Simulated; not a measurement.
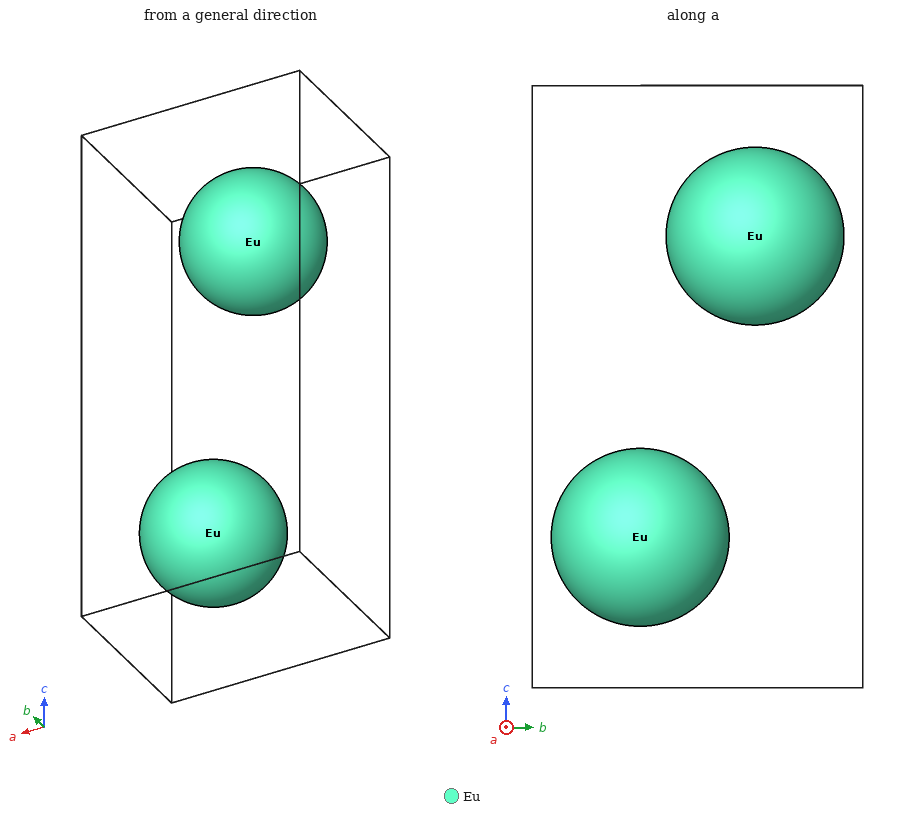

The crystal in a spheres-only representation, seen from a general direction and along the a axis. The lines enclose the unit cell; boundary atoms appear with their images.

Edges and angles: a = 3.994 Å, b = 4.012 Å, c = 6.341 Å, α = 90.00°, β = 90.00°, γ = 119.85°.

Question: How many atoms does the box hold, once sharing is allowed for?

Answer: 2 (europium), counting shared atoms by their share.

Question: What structure would it have without the distortion?

Answer: Strictly the space group is Cmcm (No. 63, within 0.01 Å). It is a distorted form of a primitive hexagonal structure, space group P6_3/mmc (No. 194) within 0.25 Å: hexagonal close-packed (Mg type).

The structure comes from a structure listed in the Materials Project. Earlier steps of the study, as a rule a relaxation of our own, may have changed the cell and positions, so they can lie some per cent off the listed ones. The program was used for an electronic-structure calculation on it.

Time and hardware: the run behind this (2 atoms in its input) took 16 min on 2 threads of Arm Neoverse N1, with a peak memory of 1.9 GiB. Command: `dft run input.yaml --threads 2 --pin off --max-ram 5120MiB --backend cpu --events-out ev --progress --plain --runs-dir out`. The host was shared, and the program was a development build.
